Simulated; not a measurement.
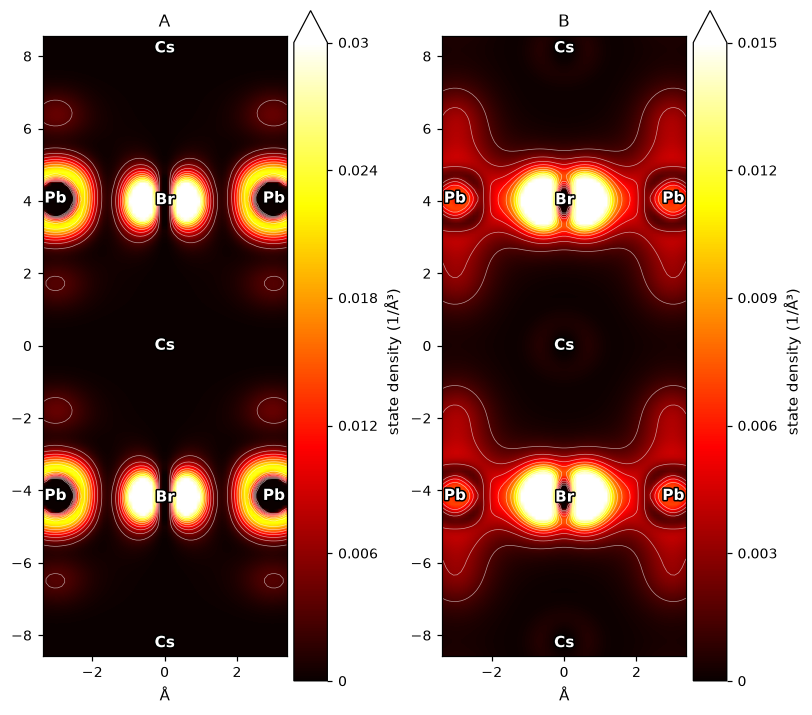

CsPbBr3: densities of the states in two energy windows, on the (011̄) plane of the conventional cell.

Space group Amm2. Spin-orbit coupling, left out here, splits and shifts the levels of such heavy elements, by tenths of an eV up to several eV. The cell comes from a database of computed structures, not from a measurement.

Theory: DFT PBE, scalar-relativistic, plane waves, PAW.

Core electrons are frozen (PAW), so the fields are smoothed inside the atomic spheres.

> Match the panels to the energy ranges (zero at the valence-band maximum): −3.7 to −2.4 eV and −0.6 to 0.0 eV.

Panel A: −0.6 to 0.0 eV, the top of the valence band, mainly Br 4p (75 %) and Pb 6s (25 %).
Panel B: −3.7 to −2.4 eV, the lower third of the upper valence band, mainly Br 4p (75 %) and Pb 6p (20 %).
The characters are Löwdin shares on a minimal set of atomic orbitals.

Of two timed runs behind this (inputs of 10 atoms), the shorter took 22 s of wall time and the longer 50 s, on 2 threads of Arm Neoverse V2. The hosts were shared with other jobs. The program was a development build.
